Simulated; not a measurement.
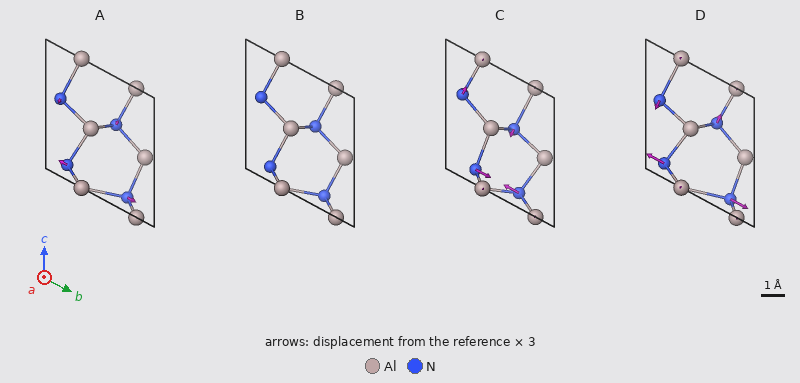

A crystal of AlN (P6_3mc): a normal mode of wave vector (0, 1/2, 1/2) of the primitive cell, folded into a doubled cell, (one arbitrary combination within a set of 2 degenerate modes) is frozen in with the cell fixed, the amplitude being the largest displacement of an atom. The picture is a ball-and-stick view of the cell of the calculation, seen along the a axis. Purple arrows: displacements from the reference.

Computed with DFT PBEsol, scalar-relativistic, plane waves, PAW. (plane-wave cutoff 420 eV; k-point mesh 8 × 8 × 8; occupations gaussian; smearing width 0.05 eV; no spin polarisation). Energies (free energies at the smearing named) are counted from the relaxed crystal.

> Order these geometries by energy, lowest first.

Lowest first: B (the amplitude 0.00 Å, 0.00 eV/cell), A (the amplitude −0.15 Å, 0.79 eV/cell), C (the amplitude 0.2625 Å, 2.48 eV/cell), D (the amplitude −0.30 Å, 3.29 eV/cell). Over the whole scan: the harmonic wavenumber of the mode is 717 cm⁻¹, a stable vibration. Of the computed points the lowest is at the amplitude 0.00 Å, 0.00 eV/cell. The well is symmetric. At the highest point the shortest interatomic distance is 1.58 Å, against 1.89 Å in the reference.

Wall time of the runs, where recorded: PBEsol single point (9 runs, 8 atoms), 6.2 to 22 s each; PBEsol phonon run, 1.8 min. They ran on 2 threads of Intel Xeon at 2.7 GHz. The times give a sense of scale, and aren't a controlled comparison. The hosts were shared, and the program was a development build.
